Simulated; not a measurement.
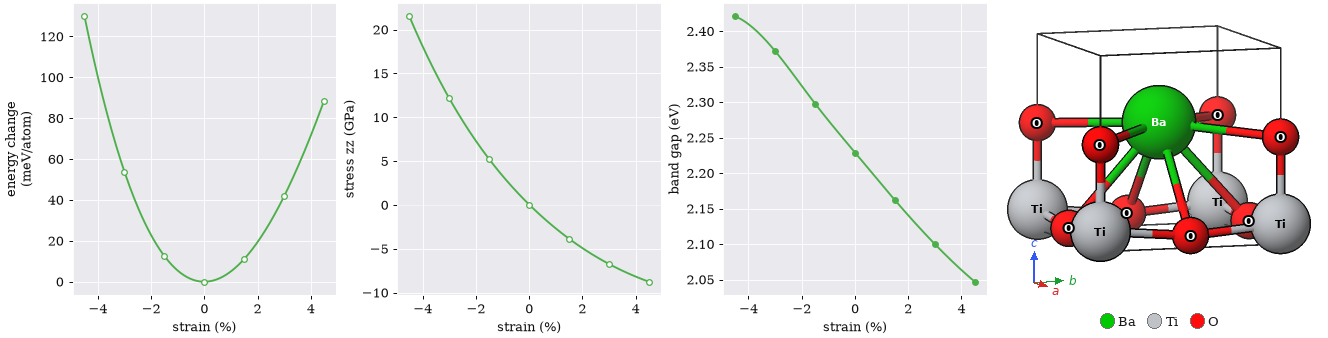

Energy change, stress zz and band gap against strain for BaTiO₃, space group P4mm (No. 99). The cell is drawn beside the plot.

The energy rises on both sides of the starting structure, which is therefore the lowest of these points. The energy change is 130 meV/atom at strain −4.5 % and 89 meV/atom at 4.5 %; the lowest computed point is at strain 0.0 % (0 meV/atom). The stress zz falls from 21.52 GPa at strain −4.5 % to −8.75 GPa at 4.5 %, and changes sign near 0.0 %. The band gap stays open and runs from 2.421 eV at strain −4.5 % to 2.047 eV at 4.5 %.

How it was computed, with an electronic-structure code: energy, stress and cell of a relaxed crystal along a series of strains, atoms and what the cell freedom names relaxed within the symmetry; stress is positive in compression; plane waves with PAW datasets, Γ-centred k mesh; energies extrapolated to zero smearing. Level: r2SCAN, no spin polarisation.

| setting | value |
| --- | --- |
| wave cutoff | 500 eV |
| k mesh | 8×8×8 |
| occupations | Gaussian |
| smearing width | 0.02 eV |
| strain kind | isotropic |
| cell freedom | cell held, all vectors scaled |

Cell as given: a = 3.973 Å, b = 3.973 Å, c = 4.111 Å, α = 90.00°, β = 90.00°, γ = 90.00°; 5 atoms.

Wall time of the runs with 5 atoms in the input: r2SCAN single point, 26 s on one thread of Intel Xeon Platinum 8488C (Sapphire Rapids); r2SCAN relaxation (6 runs), 71 to 99 s each on one thread of Intel Xeon 6975P-C (Granite Rapids). The times give a sense of scale, and aren't a controlled comparison. The hosts were shared with other jobs. The program was a development build.
